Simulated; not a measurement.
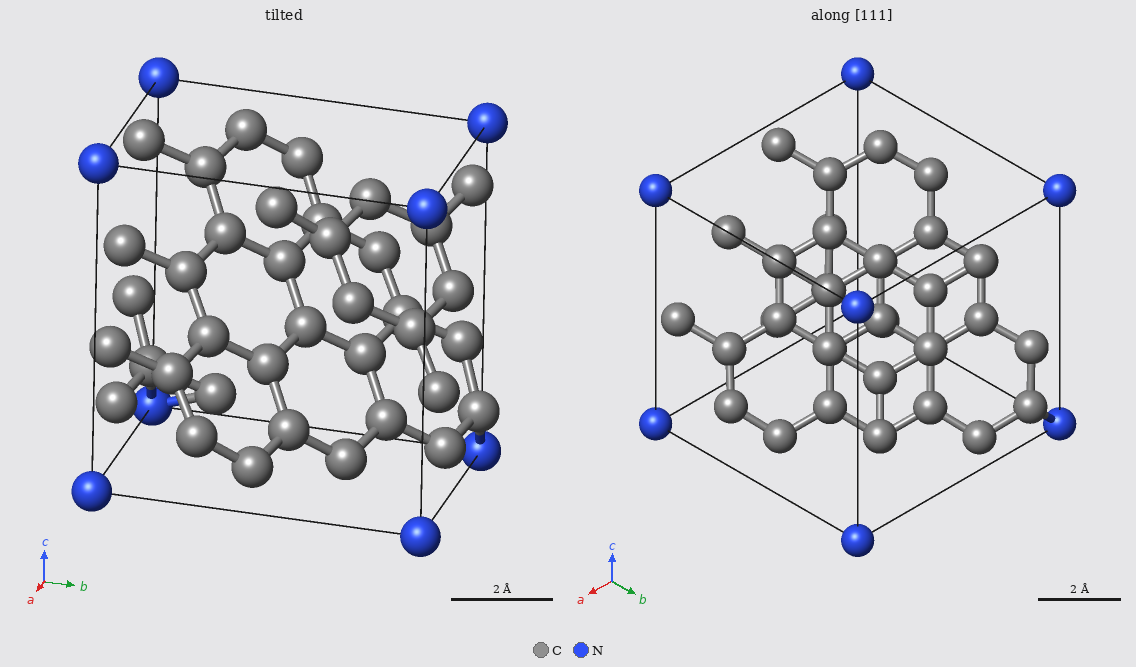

The image is a ball-and-stick drawing of a crystal, viewed slightly off an axis and along [111]. The wireframe shows the simulation cell.

Describe the crystal.

The material is C$_{32}$N. No symmetry beyond translations is left (P1). With Z = 1, the cell contains 32 C, 1 N. About every N there are two C in a bent arrangement at about 1.4 Å. The contacts within bonding distance build C32N layers parallel to (111).

The initial geometry was a structure listed in the Materials Project, repeated into a supercell with a point defect put in. Later steps of the study changed the cell or its atoms. The program was used for an electronic-structure calculation on it.

Run time: a run of the PBE+D3(BJ) path search behind this took 7.2 min of wall time on 4 threads of Intel Xeon 6975P-C (Granite Rapids). Shared host; development build.
